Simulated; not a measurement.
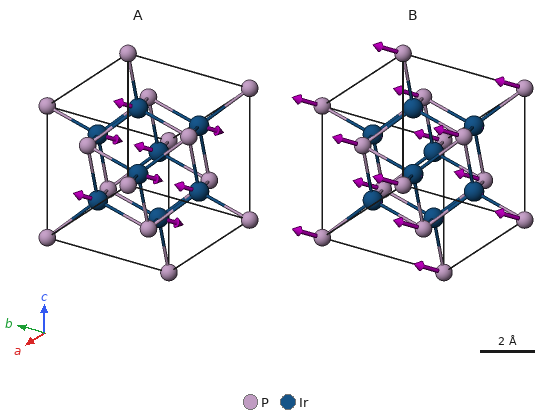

Modes of crystalline PIr2, space group Fm-3m (No. 225), at the zone centre (one member of each degenerate set). Displacements are drawn as purple arrows; their common scale and sign are arbitrary. A ball-and-stick model of the conventional cell (4 times the calculation's cell), seen from a free direction. Lengths and directions refer to the drawn axes.

All numbers below come from DFT LDA, scalar-relativistic, plane waves, PAW.

The frequencies depend somewhat on the k-mesh and the smearing.

**Give the symmetry species and the selection rules of each.**

A is T₂g, Raman-active by symmetry (186 cm⁻¹). B is T₁u, infrared-active by symmetry (333 cm⁻¹). The crystal has a centre of inversion, so no mode is both. In a metal the free carriers screen the infrared response.

Run time: a run of the LDA phonon calculation behind this needed 2.1 min of wall time on one thread of Arm Neoverse N1, with a peak memory of 0.91 GiB. The host was shared with other jobs. The program was a development build.
